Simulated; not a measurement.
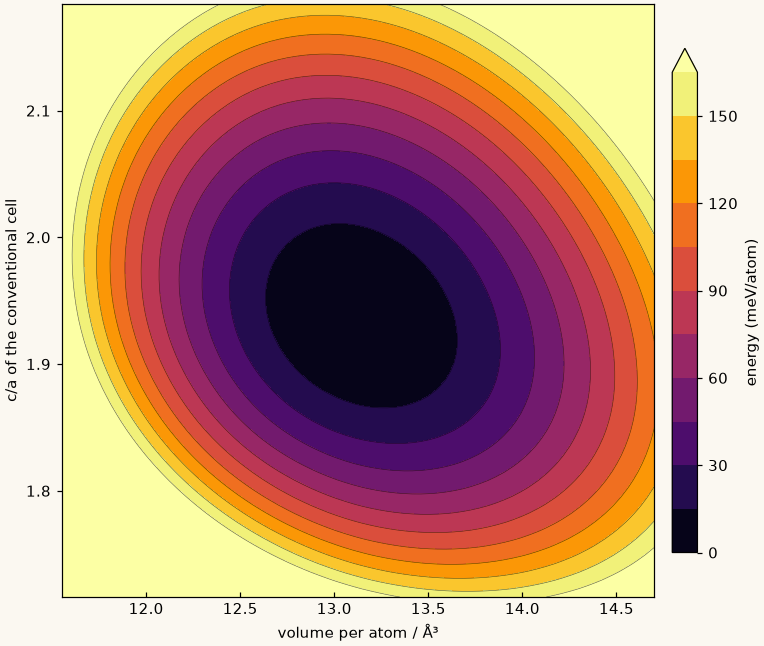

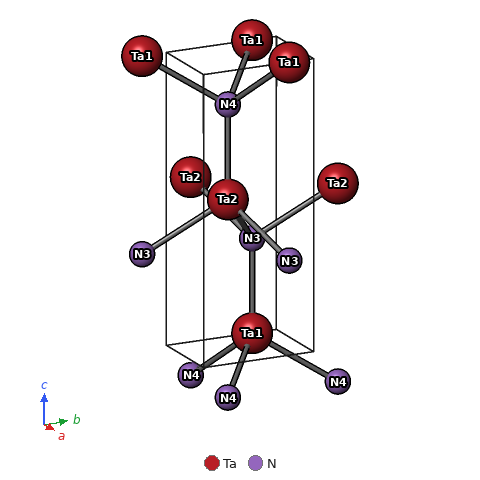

Energy landscape of TaN (P6_3mc, No. 186; 4 atoms in the cell). The energy is mapped over volume and the cell's shape. The first coordinate is: volume per atom; the second: c/a of the conventional cell. Nothing is relaxed (fractional coordinates fixed). Grid: 7 × 7 points. Points are written as (first, second). Energies are in meV/atom, from the lowest grid point. The calculation used DFT PBE, scalar-relativistic, plane waves, PAW. Settings: cutoff 520 eV, k-mesh 18×18×8 in the order of the run's cell vectors, gaussian smearing 0.15 eV, no spin polarisation.

In the figure: filled contours, one colour for all values above the top of the scale. Between grid points the surface is interpolated. The second picture is the structure at the lowest point

> What does the map say about the system?

The lowest grid point is at (13.13 Å³, 1.936). It is the only kind of minimum in the scanned range. The highest grid point, (11.55 Å³, 1.716), lies 502 meV/atom above the lowest. Round the minimum the valley is somewhat tilted: raising volume per atom shifts the best value of c/a of the conventional cell downwards (coupling k₁₂/√(k₁₁k₂₂) about 0.2).

Grid values (meV/atom):

```csv
"c/a of the conventional cell ↓, volume per atom →",11.55,12.08,12.60,13.13,13.65,14.18,14.70
2.184,291,198,152,146,172,223,295
2.098,218,122,75,67,92,143,215
2.016,182,80,29,17,39,88,157
1.936,189,78,18,0,16,59,124
1.860,242,118,47,19,25,60,119
1.787,345,205,119,77,72,96,144
1.716,502,341,237,178,157,167,202
```

The whole map (49 points run) took 19 min on 2 threads of Arm Neoverse N1, with other jobs on the host.

PAW datasets: the set soft_1.
